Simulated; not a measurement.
CuSn$_{4}$O$_{8}$ (cell charge +1, with a compensating background) (cell with a defect)

```cif
data_structure
_symmetry_space_group_name_H-M 'P 1'
_symmetry_Int_Tables_number 1
_cell_length_a 5.8127
_cell_length_b 5.8127
_cell_length_c 5.8127
_cell_angle_alpha 108.080
_cell_angle_beta 108.080
_cell_angle_gamma 112.291
_cell_volume 150.91
loop_
_atom_site_label
_atom_site_type_symbol
_atom_site_fract_x
_atom_site_fract_y
_atom_site_fract_z
_atom_site_occupancy
Sn1 Sn 0.24506 0.76498 0.53045 1
Sn2 Sn 0.70928 0.21610 0.44579 1
Sn3 Sn 0.97130 0.01106 0.98065 1
Sn4 Sn 0.50518 0.49216 0.99560 1
O1 O 0.54017 0.75723 0.82156 1
O2 O 0.04735 0.23538 0.76673 1
O3 O 0.94340 0.78212 0.20953 1
O4 O 0.41042 0.22010 0.15468 1
O5 O 0.50210 0.19443 0.68600 1
O6 O 0.95370 0.68196 0.66968 1
O7 O 0.48704 0.78551 0.30657 1
O8 O 0.98318 0.31760 0.29024 1
Cu1 Cu 0.05263 0.56601 0.98813 1
```

Computed without spin polarisation.

Theory: DFT PBE, scalar-relativistic, plane waves, PAW.

Core electrons are frozen (PAW), and the valence fields are smoothed inside the atomic spheres.

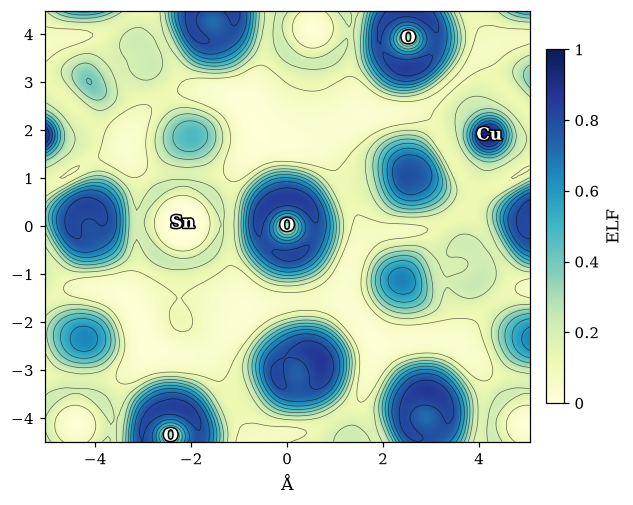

Figure 1. Electron localisation function on the (111) plane of the calculation cell.

**Interpret the plot.**

- The plane passes through Sn, O and Cu nuclei.
- Atoms just off the plane (Sn, 0.4 Å away and O, 0.4 Å away) can leave unmarked features too.
- Sn–O (2.19 Å): the ELF peaks at about 0.80 in the valence shell of O, 0.6 Å from its nucleus, and is about 0.20 at the midpoint: no localised pair shows between them.
- The ELF also peaks beside O, away from the bonds: lone-pair regions.
- The features right at Cu lie inside the PAW spheres, where the map follows smoothed inner orbitals and isn't to be read closely.

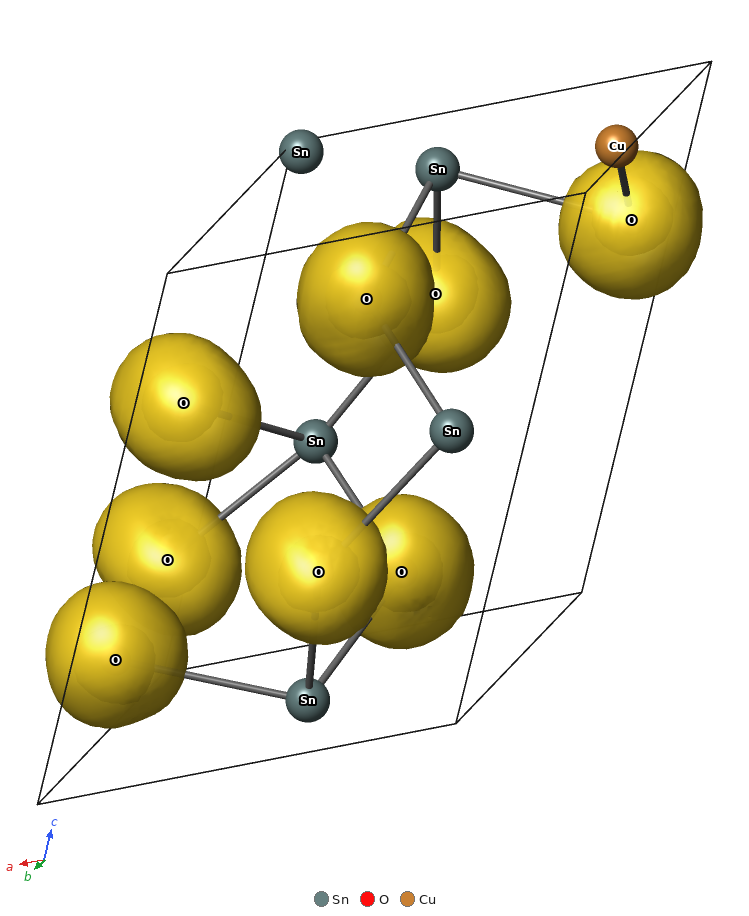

Figure 2. Isosurface of the ELF at 0.75 (yellow), seen at an oblique angle. Only the valence region is drawn (cores and ρ < 0.01 e/Å³ removed). Sticks mark near contacts.

**Describe the localisation domains.**

The ELF exceeds this value in eight regions wrapped around O (the valence shell of each), counted in one cell of 13 atoms. Regions shared between cells count once. Along the contacts the grid gives the following. Cu–O (1.94 Å): the ELF peaks at about 0.80 in the valence shell of O, 0.6 Å from its nucleus, and is about 0.20 at the midpoint: no localised pair shows between them. Sn–O (2.03 Å): the ELF peaks at about 0.80 in the valence shell of O, 0.6 Å from its nucleus, and is about 0.25 at the midpoint; no localised pair shows between them.

**Does the calculation make it a metal, or give it a gap?**

It is gapped, with a Kohn–Sham gap of 0.28 eV on the k-point mesh, an upper bound to the gap of this method.

The PBE relaxation behind this (13 atoms in its input) took 90 s of wall time on 4 threads of Arm Neoverse V1, with a peak memory of 0.64 GiB. Launch command: `dft run input.yaml --threads 4 --pin off --max-ram 10240MiB --backend cpu --events-out ev --progress --plain --runs-dir out`. The host was shared, and the program was a development build.
